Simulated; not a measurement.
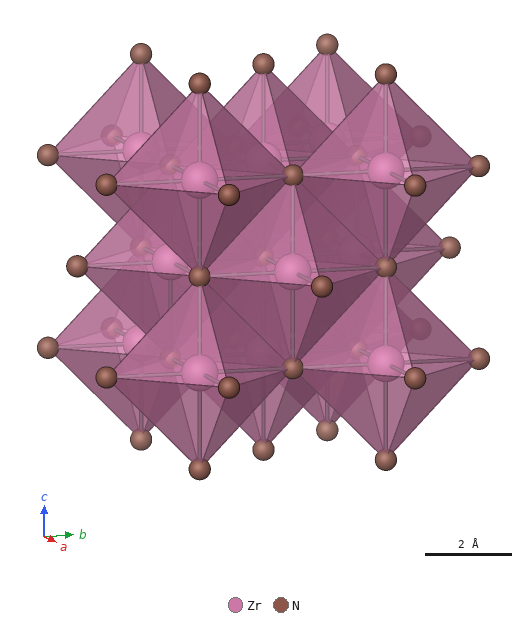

**Figure 1.** The structure as given in the input (polyhedral view of the cell 4 times as large as that of the calculation, set on its symmetry axes, seen slightly off an axis; polyhedra are completed across the faces of the cell). An atom can appear more than once, as a periodic image.

# Run report: ZrN, geometry relaxation

- system: ZrN (Fm-3m, 2 atoms in the cell)
- method: DFT PBE+D3(BJ), scalar-relativistic, plane waves, PAW, no spin polarisation

The structure derives from an entry of the Crystallography Open Database.

## Log
```
Engine: dft, aarch64-unknown-linux-gnu
Pseudopotentials: kind: paw
Pseudopotential: Zr, paw, valence charge 12, recommended cutoff 420 eV (normal), Zr.paw
Pseudopotential: N, paw, valence charge 5, recommended cutoff 420 eV (normal), N.paw
Functional definition: PBE
  parameter kappa = 0.804
  parameter beta = 0.06672455060314922
  exchange = pbe_x(kappa = kappa, mu = beta*pi^2/3)
  correlation = pbe_c(beta = beta)
Crystal: 2 atoms, lattice volume = 23.837 Å³
Basis set: ecut = 420 eV, 459 PW (Γ), exchange–correlation on 48×48×48 points (8 copies of the dense FFT grid, shifted against one another)
Bands: 13, of which v1, the nominal top of the filled ones, is band 9 counted from 1 (8 counted from 0)
Symmetry: 48 space group operations
Space group: Fm-3m (ITA 225), of the structure as read, at distance tolerance 2.9e-5 Å
k-points: 145 of 4096
Non-local potential: Zr, projectors of the file, l = 0: 3, l = 1: 2, l = 2: 2, l = 3: 2
Non-local potential: N, projectors of the file, l = 0: 2, l = 1: 2, l = 2: 1
PAW form: soft (Blöchl's): semilocal exchange-correlation on the pseudo side does not see the compensation charge
PAW one-centre angular grid: Zr, 590 points (default); XC on 64 Gauss nodes
PAW one-centre angular grid: N, 110 points (default); XC on 64 Gauss nodes
Initial density: superposition of atomic densities (neutral atoms: chi_scale 0, normalization atom), corrected by the library's trained network
Initial wavefunctions: pseudopotential atomic-orbital guess
Functional: x = pbe(κ = 0.804, μ = 0.2195149727645171), c = pbe(β = 0.06672455060314922)
SCF iter   1: F=—  HF=-4572.169560 eV  |F-HF|=—  |Δ(HF+E_count)|=         —  Δρ=1.34e-3  dr2=4.77e-4  ethr=1.77e-3  ⟨swp⟩=5.0  Hψ=9162  notcnv=0
preconditioner: auto → none  [metal: Δε(μ)=0.014 eV  Ē_g=18.924 eV  σ=0.100 eV  W_gap=0.08  n_scr=8 (ndim 8)  ℏωp=29.5 eV  f_vac=0.000  D(μ)=0.74/eV (n_scr^D=0)  sad-step TF]
SCF iter   2: F=—  HF=-4572.169306 eV  |F-HF|=—  |Δ(HF+E_count)|=   2.54e-4  Δρ=8.49e-4  dr2=2.07e-4  ethr=2.81e-6  ⟨swp⟩=2.5  Hψ=4037  notcnv=0
SCF iter   3: F=—  HF=-4572.169300 eV  |F-HF|=—  |Δ(HF+E_count)|=   5.53e-6  Δρ=2.58e-4  dr2=1.34e-5  ethr=1.22e-6  ⟨swp⟩=2.0  Hψ=2279  notcnv=0
SCF iter   4: F=—  HF=-4572.169290 eV  |F-HF|=—  |Δ(HF+E_count)|=   1.05e-5  Δρ=5.64e-5  dr2=5.80e-7  ethr=7.86e-8  ⟨swp⟩=2.0  Hψ=3011  notcnv=0
iter 5 did not close the SCF: its close was put off for the readings that it lacked (scf_convergence_deferred on its scf_iter line)
SCF iter   5: F=-4572.169290 eV  HF=-4572.169290 eV  |F-HF|=3.50e-9  |Δ(HF+E_count)|=   5.92e-8  Δρ=9.92e-6  dr2=1.47e-8  ethr=3.41e-9  ⟨swp⟩=2.0  Hψ=3078  notcnv=0
SCF iter   6: F=-4572.169290 eV  HF=-4572.169290 eV  |F-HF|=8.80e-10  |Δ(HF+E_count)|=   1.07e-8  Δρ=3.02e-6  dr2=1.34e-9  ethr=8.68e-11  ⟨swp⟩=2.9  Hψ=6301  notcnv=0
SCF 1 converged in 6 iterations: F = -4572.169290 eV  dr2 = 1.34e-9
  greatest PAW one-centre occupation: 0.996 electrons in one spin orbital (limit 2), on the Zr atom at site 0 (counted from 0), in its partial waves of l = 0
relax step   1: F+E_penalty+E_count = -4572.16928986 eV  Δ(F+E_penalty+E_count) = +0.000e0 eV  max|allowed force component| = 2.603e-29 eV/Å  Δτ_max = 0.0000 Å  P = -1.620 GPa  Ω = 23.837 Å³  (6 SCF iters, dr2 threshold 1.00e-7 eV, accepted)
Crystal: 2 atoms, lattice volume = 23.601 Å³
Initial density: handed on by an earlier stage of this run
Initial wavefunctions: those handed on with the density
iter 1 solved again at ethr=4.03e-6 eV; its pass at ethr=3.10e-3 eV (dr2=6.84e-4 eV) is discarded
SCF iter   1: F=—  HF=-4572.170450 eV  |F-HF|=—  |Δ(HF+E_count)|=         —  Δρ=1.56e-3  dr2=6.32e-4  ethr=4.03e-6  ⟨swp⟩=1.2  Hψ=10511  notcnv=0
preconditioner: auto → none  [metal: Δε(μ)=0.014 eV  Ē_g=18.987 eV  σ=0.100 eV  W_gap=0.08  n_scr=8 (ndim 8)  ℏωp=29.6 eV  f_vac=0.000  D(μ)=0.74/eV (n_scr^D=0)]
SCF iter   2: F=—  HF=-4572.170317 eV  |F-HF|=—  |Δ(HF+E_count)|=   1.34e-4  Δρ=4.13e-4  dr2=5.40e-5  ethr=3.71e-6  ⟨swp⟩=2.1  Hψ=2189  notcnv=0
SCF iter   3: F=—  HF=-4572.170301 eV  |F-HF|=—  |Δ(HF+E_count)|=   1.60e-5  Δρ=7.13e-5  dr2=1.05e-6  ethr=3.18e-7  ⟨swp⟩=2.1  Hψ=2193  notcnv=0
iter 4 did not close the SCF: its close was put off for the readings that it lacked (scf_convergence_deferred on its scf_iter line)
SCF iter   4: F=-4572.170301 eV  HF=-4572.170301 eV  |F-HF|=3.89e-9  |Δ(HF+E_count)|=   4.77e-8  Δρ=1.05e-5  dr2=1.22e-8  ethr=6.17e-9  ⟨swp⟩=2.2  Hψ=2631  notcnv=0
iter 5 did not close the SCF: its close was put off for the readings that it lacked (scf_convergence_deferred on its scf_iter line)
SCF iter   5: F=-4572.170301 eV  HF=-4572.170301 eV  |F-HF|=6.28e-11  |Δ(HF+E_count)|=   5.13e-9  Δρ=8.29e-7  dr2=5.42e-11  ethr=7.20e-11  ⟨swp⟩=2.3  Hψ=3061  notcnv=0
SCF iter   6: F=-4572.170301 eV  HF=-4572.170301 eV  |F-HF|=0.00e0  |Δ(HF+E_count)|=  6.37e-11  Δρ=8.06e-8  dr2=5.55e-13  ethr=1.00e-12  ⟨swp⟩=1.0  Hψ=4528  notcnv=0
SCF 2 converged in 6 iterations: F = -4572.170301 eV  dr2 = 5.55e-13
relax step   2: F+E_penalty+E_count = -4572.17030058 eV  Δ(F+E_penalty+E_count) = -1.011e-3 eV  max|allowed force component| = 4.010e-30 eV/Å  Δτ_max = 0.0000 Å  P = +1.017 GPa  Ω = 23.601 Å³  energy of the carried Pulay correction = +5.496e-4 eV  (6 SCF iters, dr2 threshold 2.00e-7 eV, accepted)
Crystal: 2 atoms, lattice volume = 23.691 Å³
iter 1 solved again at ethr=6.12e-7 eV; its pass at ethr=3.10e-3 eV (dr2=1.04e-4 eV) is discarded
SCF iter   1: F=—  HF=-4572.170398 eV  |F-HF|=—  |Δ(HF+E_count)|=         —  Δρ=6.07e-4  dr2=9.57e-5  ethr=6.12e-7  ⟨swp⟩=1.1  Hψ=10099  notcnv=0
preconditioner: auto → none  [metal: Δε(μ)=0.013 eV  Ē_g=18.957 eV  σ=0.100 eV  W_gap=0.07  n_scr=8 (ndim 8)  ℏωp=29.5 eV  f_vac=0.000  D(μ)=0.75/eV (n_scr^D=8)]
SCF iter   2: F=—  HF=-4572.170375 eV  |F-HF|=—  |Δ(HF+E_count)|=   2.37e-5  Δρ=1.61e-4  dr2=8.28e-6  ethr=5.63e-7  ⟨swp⟩=2.0  Hψ=2193  notcnv=0
iter 3 did not close the SCF: its close was put off for the readings that it lacked (scf_convergence_deferred on its scf_iter line)
SCF iter   3: F=-4572.170373 eV  HF=-4572.170373 eV  |F-HF|=6.49e-8  |Δ(HF+E_count)|=   1.80e-6  Δρ=2.76e-5  dr2=1.58e-7  ethr=4.87e-8  ⟨swp⟩=2.1  Hψ=2202  notcnv=0
iter 4 did not close the SCF: its close was put off for the readings that it lacked (scf_convergence_deferred on its scf_iter line)
SCF iter   4: F=-4572.170373 eV  HF=-4572.170373 eV  |F-HF|=5.28e-10  |Δ(HF+E_count)|=   7.43e-9  Δρ=4.09e-6  dr2=1.94e-9  ethr=9.28e-10  ⟨swp⟩=2.2  Hψ=2607  notcnv=0
iter 5 did not close the SCF: its close was put off for the readings that it lacked (scf_convergence_deferred on its scf_iter line)
SCF iter   5: F=-4572.170373 eV  HF=-4572.170373 eV  |F-HF|=1.09e-11  |Δ(HF+E_count)|=  7.15e-10  Δρ=3.28e-7  dr2=8.74e-12  ethr=1.14e-11  ⟨swp⟩=2.3  Hψ=3068  notcnv=0
SCF iter   6: F=-4572.170373 eV  HF=-4572.170373 eV  |F-HF|=1.82e-12  |Δ(HF+E_count)|=  1.27e-11  Δρ=2.86e-8  dr2=6.37e-14  ethr=1.00e-12  ⟨swp⟩=1.0  Hψ=4352  notcnv=0
SCF 3 converged in 6 iterations: F = -4572.170373 eV  dr2 = 6.37e-14
relax step   3: F+E_penalty+E_count = -4572.17037290 eV  Δ(F+E_penalty+E_count) = -7.232e-5 eV  max|allowed force component| = 8.579e-30 eV/Å  Δτ_max = 0.0000 Å  P = -0.010 GPa  Ω = 23.691 Å³  energy of the carried Pulay correction = +3.383e-4 eV  (6 SCF iters, dr2 threshold 2.00e-7 eV, accepted)
Initial wavefunctions: pseudopotential atomic-orbital guess (no wavefunctions were taken with the density)
iter 1 solved again at ethr=2.72e-8 eV; its pass at ethr=3.10e-3 eV (dr2=4.62e-6 eV) is discarded
SCF iter   1: F=—  HF=-4572.170017 eV  |F-HF|=—  |Δ(HF+E_count)|=         —  Δρ=3.14e-5  dr2=3.75e-8  ethr=2.72e-8  ⟨swp⟩=3.4  Hψ=15215  notcnv=0
preconditioner: auto → none  [metal: Δε(μ)=0.015 eV  Ē_g=18.959 eV  σ=0.100 eV  W_gap=0.08  n_scr=8 (ndim 8)  ℏωp=29.5 eV  f_vac=0.000  D(μ)=0.74/eV (n_scr^D=0)]
SCF iter   2: F=—  HF=-4572.170013 eV  |F-HF|=—  |Δ(HF+E_count)|=   3.24e-6  Δρ=1.49e-5  dr2=5.84e-9  ethr=2.20e-10  ⟨swp⟩=2.0  Hψ=2644  notcnv=0
SCF iter   3: F=—  HF=-4572.170013 eV  |F-HF|=—  |Δ(HF+E_count)|=   2.27e-8  Δρ=1.99e-6  dr2=1.12e-10  ethr=3.44e-11  ⟨swp⟩=2.0  Hψ=2543  notcnv=0
iter 4 did not close the SCF: its close was put off for the readings that it lacked (scf_convergence_deferred on its scf_iter line)
SCF iter   4: F=-4572.170013 eV  HF=-4572.170013 eV  |F-HF|=0.00e0  |Δ(HF+E_count)|=  4.95e-10  Δρ=1.44e-7  dr2=1.78e-12  ethr=1.00e-12  ⟨swp⟩=2.0  Hψ=2560  notcnv=0
iter 5 did not close the SCF: its close was put off for the readings that it lacked (scf_convergence_deferred on its scf_iter line)
SCF iter   5: F=-4572.170013 eV  HF=-4572.170013 eV  |F-HF|=9.09e-13  |Δ(HF+E_count)|=  9.09e-13  Δρ=3.08e-8  dr2=9.94e-14  ethr=1.00e-12  ⟨swp⟩=1.0  Hψ=1885  notcnv=0
iter 6 did not close the SCF: its close was put off for the readings that it lacked (scf_convergence_deferred on its scf_iter line)
SCF iter   6: F=-4572.170013 eV  HF=-4572.170013 eV  |F-HF|=1.82e-12  |Δ(HF+E_count)|=    0.00e0  Δρ=3.71e-9  dr2=1.44e-15  ethr=1.00e-12  ⟨swp⟩=1.0  Hψ=1885  notcnv=0
iter 7 did not close the SCF: its close was put off for the readings that it lacked (scf_convergence_deferred on its scf_iter line)
SCF iter   7: F=-4572.170013 eV  HF=-4572.170013 eV  |F-HF|=9.09e-13  |Δ(HF+E_count)|=    0.00e0  Δρ=5.43e-10  dr2=2.93e-17  ethr=1.00e-12  ⟨swp⟩=1.0  Hψ=1885  notcnv=0
SCF iter   8: F=-4572.170013 eV  HF=-4572.170013 eV  |F-HF|=1.82e-12  |Δ(HF+E_count)|=    0.00e0  Δρ=8.38e-11  dr2=2.83e-19  ethr=1.00e-12  ⟨swp⟩=2.0  Hψ=4526  notcnv=0
SCF 4 converged in 8 iterations: F = -4572.170013 eV  dr2 = 2.83e-19
relax step   4: F+E_penalty+E_count = -4572.17001348 eV  Δ(F+E_penalty+E_count) = +3.594e-4 eV  max|allowed force component| = 6.508e-30 eV/Å  Δτ_max = 0.0000 Å  P = -0.031 GPa  Ω = 23.691 Å³  stress off target by 3.11e-2 GPa  SCF on the basis re-selected at this cell (its energy is not comparable with the rows above)  (8 SCF iters)
```

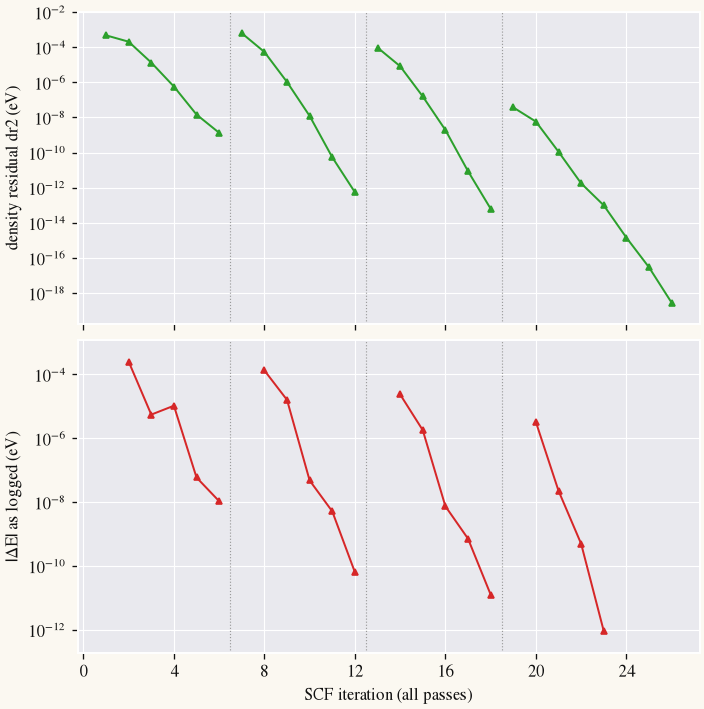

**Figure 2.** Convergence of the self-consistent field: density residual dr2 and size of the energy change against the SCF iteration. The dotted lines part the SCF passes of the relaxation: geometry steps, rejected trials and re-solves on a re-selected basis. The passes take 6, 6, 6 and 8 iterations.

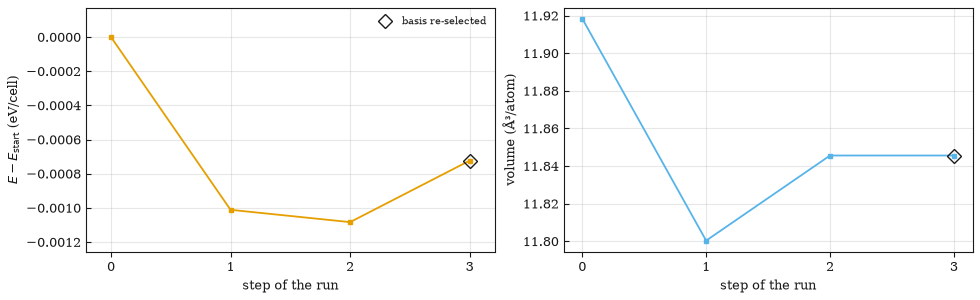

**Figure 3.** Progress of the relaxation, step by step (the first geometry is step 0 here and step 1 in the log). The atoms keep their places relative to the cell (all moves are under 0.005 Å). Cell: a = b = c 4.568 → 4.559 Å (−0.2 %). Volume −0.6 %. Distances before and after: Zr1–Zr1 3.230 → 3.224 Å, Zr1–N2 2.284 → 2.280 Å. The space group stays Fm-3m (No. 225). After 2 geometry steps the energy has fallen by 1.1 meV per cell of the calculation. All forces vanish by symmetry, so only the cell relaxes. The pressure goes from −1.62 to −0.03 GPa. A last SCF at the same geometry on a re-selected plane-wave basis shifts the energy by +0.4 meV per cell of the calculation. (Atoms are counted from 1 in the order of the input.)

```
basis re-selected at this cell: Δ(F+E_penalty+E_count) = +3.594e-4 eV, ΔP = -0.021 GPa vs the last step (what re-selecting the basis moved, of the pressure what is left beyond the Pulay correction that the steps carried, after the strain that the cell walked since its last selection, with what the two solves' SCF thresholds leave and, on support functions, any second-order correction that the steps lacked; it is no measure of the basis error at this ecutwfc). This SCF's stress stands 3.11e-2 GPa from its target on what of the cell is left free (relax.cell.stress_tol is 5.00e-2 GPa) and its largest allowed force component is 6.51e-30 eV/Å (relax.f_tol is 5.00e-3 eV/Å): within both
SCF converged after 8 iterations
Free energy (F): -4572.170013 eV
Harris-Foulkes:  -4572.170013 eV  (|F-HF|=1.82e-12)
Internal energy: -4572.166289 eV  (E = F + TS)
E sigma→0 (E₀):  -4572.168151 eV
Entropy (-TS):   -0.003725 eV (-1.862 meV/atom)
Fermi energy:    18.000875 eV
--- Per-component energies (eV) ---
  E_band       = -20.611115
  E_kinetic    = 468.871703
  E_local      = -613.078170  (includes V_loc(G=0)·N_el)
  E_nonlocal   = 123.210671
  E_hartree    = 185.041475
  E_xc         = -224.675740
  E_vxc        = -271.296538  (∫ρ·V_xc dr)
  E_paw        = -3080.523571  (= ΣΔE_a)
  E_vpaw       = -98.401849  (= ΣTr[D̂ρ^β])
  E_aug_tail   = 0.000117  (compensation charges beyond the density's cutoff)
  E_ewald      = -1430.145324
  E_disp       = -0.867451  (pairwise vdW)
  E_smearing   = -0.003725  (= −TS)
  E_closure    = 0.000000  (closes the sum)
  Σ components = -4572.170013   (vs F -4572.170013, Δ=0.00e0)
--- Forces (eV/Å), atoms counted from 1 ---
  atom   1  Zr    -0.00000000     0.00000000    -0.00000000
  atom   2  N      0.00000000    -0.00000000     0.00000000
  max |Σ_I F_I| component: 1.12e-29 eV/Å
--- Stress (GPa, compression-positive) ---
       -0.031066      -0.000000      -0.000000
       -0.000000      -0.031066      -0.000000
       -0.000000      -0.000000      -0.031066
  P = ⅓ Tr σ = -0.0311 GPa (-0.311 kbar)
--- Band table (eV; the first three rows and the last of 145) ---
  k-point 0: bands = ["-31.5411", "-9.1461", "-9.1461", "-9.1461", "1.6462", "15.3202", "15.3202", "15.3202", "17.5935", "17.5935", "17.5935", "19.6221", "19.6221"]
  k-point 1: bands = ["-31.5354", "-9.1991", "-9.1499", "-9.1499", "1.7298", "14.9697", "15.0791", "15.0791", "17.7178", "17.7178", "17.7199", "19.9239", "19.9239"]
  k-point 2: bands = ["-31.5191", "-9.3468", "-9.1606", "-9.1606", "1.9670", "14.1749", "14.5329", "14.5329", "17.9618", "18.0381", "18.0381", "20.6943", "20.6943"]
  k-point 144: bands = ["-31.3386", "-9.8316", "-9.8316", "-9.5933", "2.7931", "12.5012", "13.2373", "13.2373", "19.0420", "19.0420", "22.6563", "22.7665", "24.0671"]
--- Relaxed structure (3 steps of the walk, 3 accepted, 1 SCFs on fresh bases) ---
  F+E_penalty+E_count = -4572.17001348 eV   max|allowed force component| = 6.508e-30 eV/Å   (the final SCF, on the basis selected at the relaxed cell)
  cell:  # Å, volume = 23.6913 Å³
    - [-2.912423096536903e-34, 2.2795686373962676, 2.2795686373962676]
    - [2.2795686373962676, -1.672167745756409e-34, 2.2795686373962676]
    - [2.2795686373962676, 2.2795686373962676, -1.7836290089760002e-34]
  atoms:
    - { symbol: Zr, position: [3.934662040953535e-34, -3.86440021879365e-34, -1.756545553997161e-34] }
    - { symbol: N, position: [0.5, 0.5, 0.5] }
```

## Trajectory as extended XYZ (Å, eV, eV/Å), 4 frames, from step=1 to step=4
```
2
Lattice="0.0000 2.2842 2.2842 2.2842 0.0000 2.2842 2.2842 2.2842 0.0000" Properties=species:S:1:pos:R:3:forces:R:3 step=1 energy=-4572.16929 pressure_GPa=-1.62
Zr    0.0000    0.0000    0.0000    0.0000   0.0000   0.0000
N     2.2842    2.2842    2.2842    0.0000   0.0000   0.0000
2
Lattice="0.0000 2.2767 2.2767 2.2767 0.0000 2.2767 2.2767 2.2767 0.0000" Properties=species:S:1:pos:R:3:forces:R:3 step=2 energy=-4572.17030 pressure_GPa=1.02
Zr    0.0000    0.0000    0.0000    0.0000   0.0000   0.0000
N     2.2767    2.2767    2.2767    0.0000   0.0000   0.0000
2
Lattice="0.0000 2.2796 2.2796 2.2796 0.0000 2.2796 2.2796 2.2796 0.0000" Properties=species:S:1:pos:R:3:forces:R:3 step=3 energy=-4572.17037 pressure_GPa=-0.01
Zr    0.0000    0.0000    0.0000    0.0000   0.0000   0.0000
N     2.2796    2.2796    2.2796    0.0000   0.0000   0.0000
2
Lattice="0.0000 2.2796 2.2796 2.2796 0.0000 2.2796 2.2796 2.2796 0.0000" Properties=species:S:1:pos:R:3:forces:R:3 step=4 energy=-4572.17001 pressure_GPa=-0.03
Zr    0.0000    0.0000    0.0000    0.0000   0.0000   0.0000
N     2.2796    2.2796    2.2796    0.0000   0.0000   0.0000
```

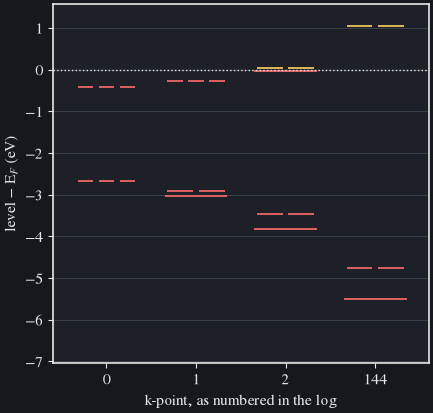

**Figure 4.** Kohn–Sham levels near the Fermi level (dotted) at the few k-points that the log prints; levels within 0.02 eV of each other stand side by side. The system is metallic on the full mesh.

The run was set up as follows.

## The input
```yaml
crystal:
  lattice:
    - [0.0, 2.28423, 2.28423]
    - [2.28423, 0.0, 2.28423]
    - [2.28423, 2.28423, 0.0]
  atoms:
    - { symbol: Zr, position: [0.0, 0.0, 0.0] }
    - { symbol: "N", position: [0.5, 0.5, 0.5] }
basis:
  ecutwfc: 420
kpoints:
  mp_grid: { grid: [16, 16, 16] }
hamiltonian:
  xc: pbe
  dispersion: d3bj
scf:
  occupations: { method: gaussian, width: 0.1 }
output:
  forces: true
  stress: true
  eigenvalues: true
relax:
  adjacent_minimum: "off"
  f_tol: 0.005
  max_steps: 80
  cell: { stress_tol: 0.05 }
```

Launch command:
```bash
dft run input.yaml --threads 4 --pin off --max-ram 10240MiB --backend cpu --events-out ev --progress --plain --runs-dir out
```

## Summary

```tsv
quantity	value
outcome	converged
space group (tolerance 0.01 Å)	Fm-3m (225)
electrons treated	17
free energy	−4572.1700 eV
Fermi energy	18.001 eV
gap on the k-point mesh	none (metallic)
pressure	−0.03 GPa
final volume	23.69 Å³
largest force (length of the vector) at the end	under 0.001 eV/Å
final cell	a = 3.224 Å, b = 3.224 Å, c = 3.224 Å, α = 60.00°, β = 60.00°, γ = 60.00°
hardware	4 threads of Arm Neoverse V2, 24 GiB of memory available, shared host
wall time	2.7 s (CPU time 9.7 s)
peak memory	0.36 GiB
```

The cell holds an odd number of electrons but the run has no spin polarisation.
